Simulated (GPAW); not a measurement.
# Nd (Fm-3m) in GPAW: tuning use of symmetry

Aim: find the choice of use of symmetry that runs Nd fastest, at PBE. This setting moves, with any that are tied to it; all else stays.

All numbers are computed with GPAW 26.7.0; they aren't measurements. Logs are shortened: lines on timing, memory, paths and dates and some standing lists are left out, and cuts for length are marked. The log counts tension as positive stress, the text compression.

## Step 1: The structure

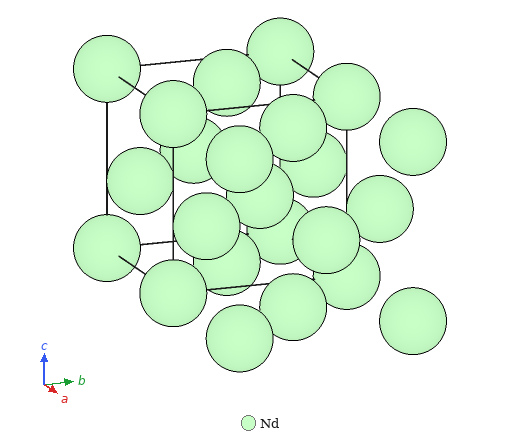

The structure, seen slightly off an axis (neodymium light green).

This isn't the form of Nd at room conditions, which is double hcp.

## Step 2: With use of symmetry default

Input file run.py:

```python
from ase.dft.bandgap import bandgap
from ase.io import read, write
from ase.units import GPa
from gpaw import GPAW, PW

atoms = read('Nd.xyz')
atoms.set_initial_magnetic_moments([3.0])

calc = GPAW(mode=PW(800),
            xc='PBE',
            kpts={'size': (7, 7, 7), 'gamma': True},
            occupations={'name': 'fermi-dirac', 'width': 0.05},
            nbands=18,
            convergence={'density': 1e-05, 'energy': 1e-05},
            maxiter=100,
            txt='gpaw.txt')
atoms.calc = calc
energy = atoms.get_potential_energy()
forces = atoms.get_forces()
stress = atoms.get_stress()
calc.write('gs.gpw')
write('result.traj', atoms)
print(f'Energy: {energy:.6f} eV')
print('Forces (eV/A):')
print(forces.round(4))
print('Stress (GPa):', (stress / GPa).round(3))
print('Moments:', calc.get_magnetic_moments().round(3))
print('Fermi level:', round(calc.get_fermi_level(), 4), 'eV')
print(f'Gap: {bandgap(calc)[0]:.4f} eV, direct: {bandgap(calc, direct=True)[0]:.4f} eV')
```

Input file Nd.xyz:

```xyz
1
Lattice="0.0000000000 2.6049204508 2.6049204508 2.6049204508 0.0000000000 2.6049204508 2.6049204508 2.6049204508 0.0000000000" Properties=species:S:1:pos:R:3 pbc="T T T"
Nd     0.0000000000      0.0000000000      0.0000000000
```

Potentials or basis: GPAW PAW data sets (gpaw-data 1.2.1), pw.

The run is started by

```console
> OMP_NUM_THREADS=1 python run.py
```

gpaw.txt:

```text
__  _  _
 | _ |_)|_||  |
 |__||  | ||/\| - 26.7.0

Input parameters:
  mode=PW(ecut=800.0),
  convergence={'density': 1e-05, 'energy': 1e-05},
  kpts=MonkhorstPack(size=(7, 7, 7), gamma=True),
  maxiter=100,
  nbands=18,
  occupations=Occupations(name='fermi-dirac', width=0.05),
  xc=XC(name='PBE')

Diagonalizing LCAO Hamiltonian
Converting LCAO to pw mode

       Nd

Atoms  # Å, Bohr magnetons
|   | symbol |        x |        y |        z |    initial magnetic moments |
|---|--------|----------|----------|----------|-----------------------------|
| 0 |     Nd | 0.000000 | 0.000000 | 0.000000 | ( 0.0000,  0.0000,  3.0000) |

Unit cell  # Å
| periodic |        x |        y |        z |  lengths |    angles |
|----------|----------|----------|----------|----------|-----------|
|      yes | 0.000000 | 2.604920 | 2.604920 | 3.683914 | 60.000000 |
|      yes | 2.604920 | 0.000000 | 2.604920 | 3.683914 | 60.000000 |
|      yes | 2.604920 | 2.604920 | 0.000000 | 3.683914 | 60.000000 |

Number of symmetries: 48
Symmetry operations  # r_c * U_cc + t_c -> r_c
|    | kind |            matrix            |
|----|------|------------------------------|
|  0 |  σ   |  1, 0, 0,  1, 0,-1,  1,-1, 0 |
|  1 |  C2  |  1, 0, 0,  1,-1, 0,  1, 0,-1 |
|  2 |  E   |  1, 0, 0,  0, 1, 0,  0, 0, 1 |
|  3 |  σ   |  1, 0, 0,  0, 0, 1,  0, 1, 0 |
|  4 |  C4  |  1, 0,-1,  1, 0, 0,  1,-1, 0 |
|  5 |  S6  |  1, 0,-1,  1,-1, 0,  1, 0, 0 |
|  6 |  σ   |  1, 0,-1,  0, 1,-1,  0, 0,-1 |
|  7 |  C3  |  1, 0,-1,  0, 0,-1,  0, 1,-1 |
|  8 |  S6  |  1,-1, 0,  1, 0, 0,  1, 0,-1 |
|  9 |  C4  |  1,-1, 0,  1, 0,-1,  1, 0, 0 |
| 10 |  C3  |  1,-1, 0,  0,-1, 1,  0,-1, 0 |
| 11 |  σ   |  1,-1, 0,  0,-1, 0,  0,-1, 1 |
| 12 |  σ   |  0, 1, 0,  1, 0, 0,  0, 0, 1 |
| 13 |  C4  |  0, 1, 0,  0, 1,-1, -1, 1, 0 |
| 14 |  C3  |  0, 1, 0,  0, 0, 1,  1, 0, 0 |
| 15 |  S6  |  0, 1, 0, -1, 1, 0,  0, 1,-1 |
| 16 |  C2  |  0, 1,-1,  1, 0,-1,  0, 0,-1 |
| 17 |  σ   |  0, 1,-1,  0, 1, 0, -1, 1, 0 |
| 18 |  S4  |  0, 1,-1,  0, 0,-1,  1, 0,-1 |
| 19 |  C4  |  0, 1,-1, -1, 1, 0,  0, 1, 0 |
| 20 |  C3  |  0, 0, 1,  1, 0, 0,  0, 1, 0 |
| 21 |  σ   |  0, 0, 1,  0, 1, 0,  1, 0, 0 |
| 22 |  S6  |  0, 0, 1,  0,-1, 1, -1, 0, 1 |
| 23 |  C4  |  0, 0, 1, -1, 0, 1,  0,-1, 1 |
| 24 |  S4  |  0, 0,-1,  1, 0,-1,  0, 1,-1 |
| 25 |  C3  |  0, 0,-1,  0, 1,-1,  1, 0,-1 |
| 26 |  C2  |  0, 0,-1,  0,-1, 0, -1, 0, 0 |
| 27 |  S6  |  0, 0,-1, -1, 0, 0,  0,-1, 0 |
| 28 |  S4  |  0,-1, 1,  1,-1, 0,  0,-1, 0 |
| 29 |  C4  |  0,-1, 1,  0, 0, 1, -1, 0, 1 |
| 30 |  C2  |  0,-1, 1,  0,-1, 0,  1,-1, 0 |
| 31 |  σ   |  0,-1, 1, -1, 0, 1,  0, 0, 1 |
| 32 |  C3  |  0,-1, 0,  1,-1, 0,  0,-1, 1 |
| 33 |  S6  |  0,-1, 0,  0, 0,-1, -1, 0, 0 |
| 34 |  S4  |  0,-1, 0,  0,-1, 1,  1,-1, 0 |
| 35 |  C2  |  0,-1, 0, -1, 0, 0,  0, 0,-1 |
| 36 |  C2  | -1, 1, 0,  0, 1, 0,  0, 1,-1 |
| 37 |  S6  | -1, 1, 0,  0, 1,-1,  0, 1, 0 |
| 38 |  S4  | -1, 1, 0, -1, 0, 1, -1, 0, 0 |
| 39 |  C3  | -1, 1, 0, -1, 0, 0, -1, 0, 1 |
| 40 |  S6  | -1, 0, 1,  0, 0, 1,  0,-1, 1 |
| 41 |  C2  | -1, 0, 1,  0,-1, 1,  0, 0, 1 |
| 42 |  C3  | -1, 0, 1, -1, 1, 0, -1, 0, 0 |
| 43 |  S4  | -1, 0, 1, -1, 0, 0, -1, 1, 0 |
| 44 |  C2  | -1, 0, 0,  0, 0,-1,  0,-1, 0 |
| 45 |  i   | -1, 0, 0,  0,-1, 0,  0, 0,-1 |
[... 84 lines left out ...]
density mixing:
  MSR1-Mixer
  Pratt-step length: 0.05
  Maximum mixing coefficient: 0.75
  Old densities: 10
  SVD Regularization: 0.005
  Good broyden scale: 1.0
  Trust region scale: 1.0
  Backstep threshold: 4.0
  History deletion threshold: 6.0
  Fourier metric: weight=20.0, sigma=0.015

occupation numbers:
  Fermi-Dirac:
    width: 0.0500  # eV

poisson solver:
  ecut: 6400.0  # eV

xc functional:
  name: PBE with 2 nearest neighbor stencil

convergence criteria:
- Maximum integral of absolute [dens]ity change: 1e-05 electrons / valence electron
- Maximum [total energy] change in last 3 cyles: 1e-05 eV / valence electron
- Maximum integral of absolute [eigenst]ate change: 4e-08 eV^2 / valence electron
maximum number of iterations: 100

SCF iterations
|iter     | |      energy | eigst |  dens |  magmom |
|---------|-|-------------|-------|-------|---------|
|iter:   1| |  -15.918542 | -0.52 |       |  +3.0097|
|iter:   2| |   -8.498520 | -0.97 | -0.20 |  +2.8746|
|iter:   3| |  -14.898693 | +0.45 | -0.34 |  +2.5822|
|iter:   4| |   -6.451832 | -0.62 | -0.19 |  +2.8535|
|iter:   5| |   -8.178785 | -0.32 | -0.39 |  +3.5135|
|iter:   6| |   -5.600295 | -0.48 | -0.33 |  +3.5053|
|iter:   7| |   -5.384974 | -1.91 | -0.77 |  +3.7825|
|iter:   8| |   -5.396828 | -3.92 | -1.75 |  +3.8750|
|iter:   9| |   -5.409843 | -2.69 | -1.48 |  +4.0986|
|iter:  10| |   -5.411453 | -4.26 | -1.81 |  +4.1651|
|iter:  11| |   -5.413542 | -3.84 | -2.43 |  +4.2302|
|iter:  12| |   -5.413697 | -4.42 | -2.61 |  +4.2650|
|iter:  13| |   -5.413692 | -6.10 | -3.00 |  +4.2597|
|iter:  14| |   -5.413680c| -6.39 | -3.43 |  +4.2572|
|iter:  15| |   -5.413689c| -7.25 | -3.87 |  +4.2583|
|iter:  16| |   -5.413690c| -7.96c| -4.32 |  +4.2585|
|iter:  17| |   -5.413690c| -8.19c| -4.78 |  +4.2586|
|iter:  18| |   -5.413690c| -9.03c| -5.44c|  +4.2586|

Converged in 18 steps
Energy contributions relative to reference atoms: (reference = -261880.894526)

Energy contributions:
  Kinetic:         -37.104353
  Coulomb:          32.152439
  Zero:              1.476283
  External:          0.000000
  Xc:               -1.872832
  Entropy:          -0.130456
  Spinorbit:         0.000000
  ----------------------------
  Free energy:      -5.478918
  Extrapolated:     -5.413690

dipole moment: (-31.801519, -31.801519, -31.801519)  # |e|*Ang

Total magnetic moment: (0.000000, 0.000000, 4.258562)

Local magnetic moments
|        x |        y |        z |
|----------|----------|----------|
| 0.000000 | 0.000000 | 3.424775 |  # Nd   0

Fermi level: 9.034
Eigenvalues  # (at kpt = [0.000, 0.000, 0.000])
| band index |      eig [eV] | occ [0-1] |      eig [eV] | occ [0-1] |
|------------|---------------|-----------|---------------|-----------|
|          0 |       -28.426 |     1.000 |       -26.686 |     1.000 |
|          1 |        -9.078 |     1.000 |        -7.652 |     1.000 |
|          2 |        -9.078 |     1.000 |        -7.652 |     1.000 |
|          3 |        -9.078 |     1.000 |        -7.652 |     1.000 |
|          4 |         4.887 |     1.000 |         5.904 |     1.000 |
|          5 |         8.626 |     1.000 |        10.932 |     0.000 |
|          6 |         8.918 |     0.911 |        11.178 |     0.000 |
|          7 |         8.918 |     0.911 |        11.178 |     0.000 |
|          8 |         8.918 |     0.911 |        11.178 |     0.000 |
|          9 |         9.248 |     0.014 |        11.576 |     0.000 |
|         10 |         9.248 |     0.014 |        11.576 |     0.000 |
|         11 |         9.248 |     0.014 |        11.576 |     0.000 |
|         12 |        10.554 |     0.000 |        11.660 |     0.000 |
|         13 |        10.554 |     0.000 |        11.660 |     0.000 |
|         14 |        10.554 |     0.000 |        11.660 |     0.000 |
|        ... |               |           |               |           |
|         17 |        17.873 |     0.000 |        19.573 |     0.000 |

No gap
No difference between direct/indirect transitions

Forces  # eV/Ang
|       x |        y |        z |
|---------|----------|----------|
| 0.00000 | -0.00000 | -0.00000 |  # Nd   0

Stress tensor  # eV/Ang^3
|        x |         y |         z |
|----------|-----------|-----------|
| 0.005118 |  0.000000 |  0.000000 |
| 0.000000 |  0.005118 | -0.000000 |
| 0.000000 | -0.000000 |  0.005118 |

# Writing to gs.gpw (mode='')
```

stdout:

```text
Energy: -5.413690 eV
Forces (eV/A):
[[ 0. -0. -0.]]
Stress (GPa): [ 0.82  0.82  0.82 -0.    0.    0.  ]
Moments: [3.425]
Fermi level: 9.0337 eV
Gap: 0.0000 eV, direct: 0.0000 eV
```

Run time: 70 s. Hardware: 1 thread of Arm Neoverse N1, host not shared; peak memory 0.2 GiB.

What came out:

```yaml
Free_energy: -5.4789 eV
Pressure: -0.8 GPa
Band_gap_on_the_k_mesh: none (metal or under the smearing width)
Net_moment: 4.26 μB per cell
Site_moments: Nd +3.42 μB
```

## Step 3: With use of symmetry off

Edit run.py of step 2 so:

```diff
@@ -14,2 +14,3 @@
             convergence={'density': 1e-05, 'energy': 1e-05},
+            symmetry='off',
             maxiter=100,
```

Nd.xyz is that of step 2.

Potentials or basis: GPAW PAW data sets (gpaw-data 1.2.1), pw.

The run is started by

```console
> OMP_NUM_THREADS=1 python run.py
```

Wall time 15 min (1 thread of Arm Neoverse N1, host not shared).

The run was cut off at its time limit.

## Step 4: With use of symmetry point_group=False

Edit run.py of step 3 so:

```diff
@@ -14,3 +14,3 @@
             convergence={'density': 1e-05, 'energy': 1e-05},
-            symmetry='off',
+            symmetry={'point_group': False},
             maxiter=100,
```

Nd.xyz is that of step 3.

The run is started by

```console
> OMP_NUM_THREADS=1 python run.py
```

It took 9.1 min on 1 thread of Arm Neoverse N1, host not shared; peak memory 0.43 GiB.

Results (log left out):

```yaml
Free_energy: -5.4789 eV
Pressure: -0.8 GPa
Band_gap_on_the_k_mesh: none (metal or under the smearing width)
Net_moment: 4.26 μB per cell
Site_moments: Nd +3.42 μB
```

## Step 5: With use of symmetry symmorphic=False

Edit run.py of step 4 so:

```diff
@@ -14,3 +14,3 @@
             convergence={'density': 1e-05, 'energy': 1e-05},
-            symmetry={'point_group': False},
+            symmetry={'symmorphic': False},
             maxiter=100,
```

Nd.xyz is that of step 4.

The run is started by

```console
> OMP_NUM_THREADS=1 python run.py
```

Run time: 70 s. Hardware: 1 thread of Arm Neoverse N1, host not shared; peak memory 0.2 GiB.

It converged, with:

```yaml
Free_energy: -5.4789 eV
Pressure: -0.8 GPa
Band_gap_on_the_k_mesh: none (metal or under the smearing width)
Net_moment: 4.26 μB per cell
Site_moments: Nd +3.42 μB
```

## Step 6: With use of symmetry time_reversal=False

Edit run.py of step 5 so:

```diff
@@ -14,3 +14,3 @@
             convergence={'density': 1e-05, 'energy': 1e-05},
-            symmetry={'symmorphic': False},
+            symmetry={'time_reversal': False},
             maxiter=100,
```

Nd.xyz is that of step 5.

Potentials or basis: GPAW PAW data sets (gpaw-data 1.2.1), pw.

The run is started by

```console
> OMP_NUM_THREADS=1 python run.py
```

Wall time 70 s (1 thread of Arm Neoverse N1, host not shared); peak memory 0.2 GiB.

It converged, with:

| Quantity | Value |
| --- | --- |
| Free energy | -5.4789 eV |
| Pressure | -0.8 GPa |
| Band gap on the k mesh | none (metal or under the smearing width) |
| Net moment | 4.26 μB per cell |
| Site moments | Nd +3.42 μB |

## Step 7: Result

| use of symmetry | energy less the last converged row (meV/atom) | SCF cycles | wall time (s) | peak memory (GiB) |
| --- | --- | --- | --- | --- |
| default | 0.00 | 18 | 70 | 0.2 |
| off | timed out after 900 s | - | - | - |
| point_group=False | 0.00 | 20 | 550 | 0.43 |
| symmorphic=False | 0.00 | 18 | 70 | 0.2 |
| time_reversal=False | 0.00 | 18 | 70 | 0.2 |

Fastest here: time_reversal=False (70 s), level within noise with default, symmorphic=False; slowest of those that converged: point_group=False (550 s). These are single runs, one after another on one machine, so differences under about a fifth mean little.

Caveats: one-centre terms of the f shell are cut off; the magnetic or orbital state may not be the lowest; spin-orbit coupling is left out, which moves the levels of the heavy elements.
